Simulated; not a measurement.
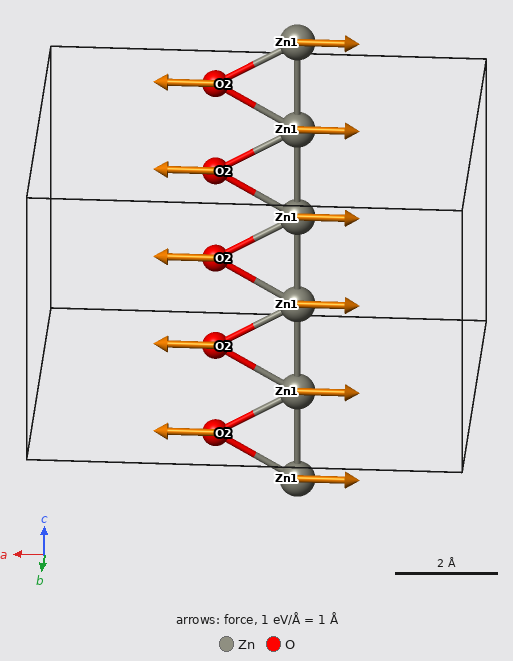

Starting geometry of a wire of composition ZnO with the computed forces as orange arrows. A ball-and-stick model of the 3 repeat of the cell, with the vacuum cut short, seen from a free direction.

Case: strip chain of atoms.

Method: DFT PBE, scalar-relativistic, plane waves, PAW.

The input:
```yaml
crystal:
  lattice:
    - [10.6, 0.0, 0.0]
    - [0.0, 9.3, 0.0]
    - [0.0, 0.0, 1.9079483815]
  atoms:
    - { symbol: Zn, position: [0.423586973, 0.5, 0.0], spin: 0.5 }
    - { symbol: O, position: [0.576413027, 0.5, 0.5], spin: 0.5 }
basis:
  ecutwfc: 420
kpoints:
  mp_grid: { grid: [1, 1, 33] }
hamiltonian:
  xc: pbe
scf:
  occupations: { method: gaussian, width: 0.05 }
output:
  forces: true
  stress: true
  eigenvalues: true
  populations: true
  write_density: true
  write_potential: true
  elf: true
  volumetric_format: npy
magnetization:
  spin_polarized: true
relax:
  adjacent_minimum: "off"
  f_tol: 0.01
  max_steps: 45
  cell: { fix: [a, b, alpha, beta, gamma], stress_tol: 0.03 }
```

Command:
```bash
dft run input.yaml --threads 2 --pin off --max-ram 5120MiB --backend cpu --events-out ev --progress --plain --runs-dir out
```

**Is this structure relaxed? If not, where do the atoms go?**

It isn't relaxed: the largest force vector, on Zn atoms, is 1.24 eV/Å. Measured relative to the changing cell, the final displacements run against the starting forces (cosine between the two patterns −1.00). The largest moves relative to the layer's centre, 0.75 Å, are those of Zn1 and O2. By element the largest moves are Zn 0.75 Å, O 0.75 Å. Along the periodic axis the drawn cell goes c 5.724 → 10.364 Å (+81.1 %). Near-neighbour distances that change, for instance: Zn1–Zn1 1.908 → 3.455 Å, Zn1–O2 1.880 → 1.732 Å. Near contacts open: Zn1–Zn1 (1.91 → 3.45 Å). Bond angles that change, for instance: O2–Zn1–O2 61.0° → 171.8°, Zn1–O2–Zn1 61.0° → 171.8°. After 24 accepted moves (28 points after the start) the energy has fallen by 4.159 eV per cell of the calculation. Largest force component: 1.2 eV/Å at the start, 0.00021 eV/Å at the end. The SCF was repeated 4 times at an unchanged geometry on a basis and grid sized afresh for the cell, which shifted the energy by 0.486 eV per cell of the calculation at most. The program noted that the starting moments weren't kept. The run may lie on a higher electronic state than the lowest, so the end point isn't shown to be the ground-state structure.

Time and hardware: the PBE cell relaxation behind this (2 atoms in its input) took 3.9 min (wall time) on 2 threads of Intel Xeon 6975P-C (Granite Rapids), with a peak memory of 0.73 GiB. The host was shared, so the time is rough. The program was a development build.
